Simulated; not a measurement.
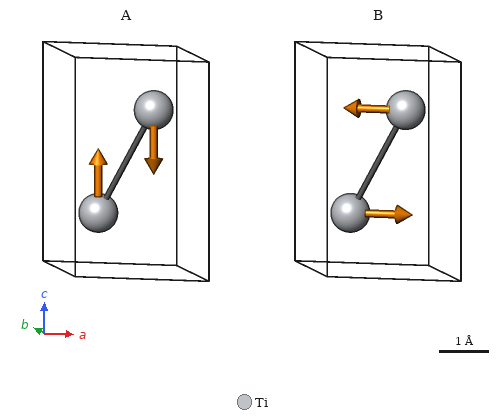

Modes of a crystal of Ti, space group P6₃/mmc (No. 194), at the zone centre (one member of each degenerate set). The orange arrows give the relative displacements of the atoms. Style: ball-and-stick. Shown: the cell of the calculation, slightly off an axis.

The calculation used an electronic-structure code, DFT PBEsol, scalar-relativistic, plane waves, PAW.

Question: Give the symmetry species and the selection rules of each.

Answer: A is B₁g, silent by symmetry (neither infrared- nor Raman-active) (196 cm⁻¹). B is E₂g, Raman-active by symmetry (125 cm⁻¹). The crystal has a centre of inversion, so no mode is both. In a metal the free carriers screen the infrared response.

Run time: the PBEsol phonon run behind this took 34 s of wall time on 2 threads of AMD EPYC 9R45 (Zen 5), with a peak memory of 1.6 GiB. The host was shared, so the time is rough. The program was a development build.
